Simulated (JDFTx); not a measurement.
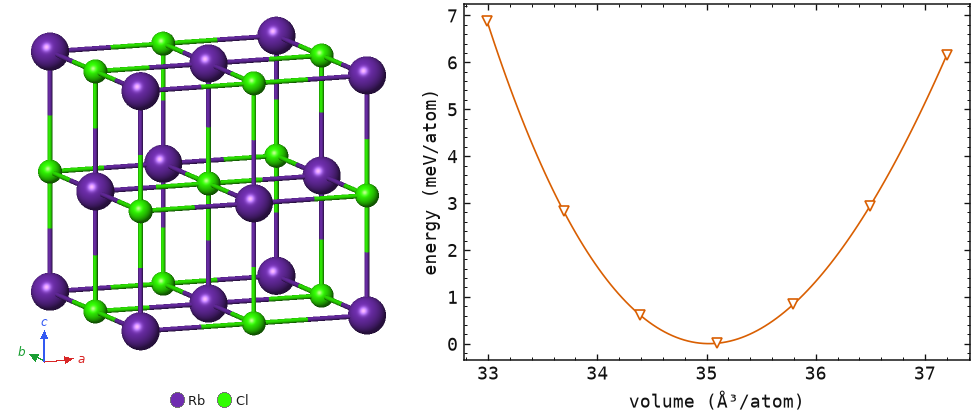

The figure shows the energy against volume for RbCl, space group Fm-3m (No. 225). The conventional cell is drawn beside the plot.

Starting cell:
```xyz
2
Lattice="0.0000 3.2740 3.2740 3.2740 0.0000 3.2740 3.2740 3.2740 0.0000" Properties=species:S:1:pos:R:3 pbc="T T T"
Rb    0.0000    0.0000    0.0000
Cl    3.2740    3.2740    3.2740
```

How it was computed, with JDFTx 1.7.0 (patched build): plane-wave DFT, no spin polarisation; energies at scaled volumes of the given cell, shape and fractions fixed, counted from the fit's minimum, third-order Birch-Murnaghan fit. Level: PBEsol.

- k mesh: 7×7×7
- occupations: Fermi–Dirac
- smearing width: 0.05 eV
- potentials: PseudoDojo SR PBEsol 0.4.1 standard
- wave cutoff: 789.1 eV
- density cutoff: 6313 eV

**How stiff is the solid, and where is its volume at rest?**

A third-order Birch–Murnaghan fit gives V0 = 35.02 Å³/atom, B0 = 16.5 GPa and B′ = 5.2.
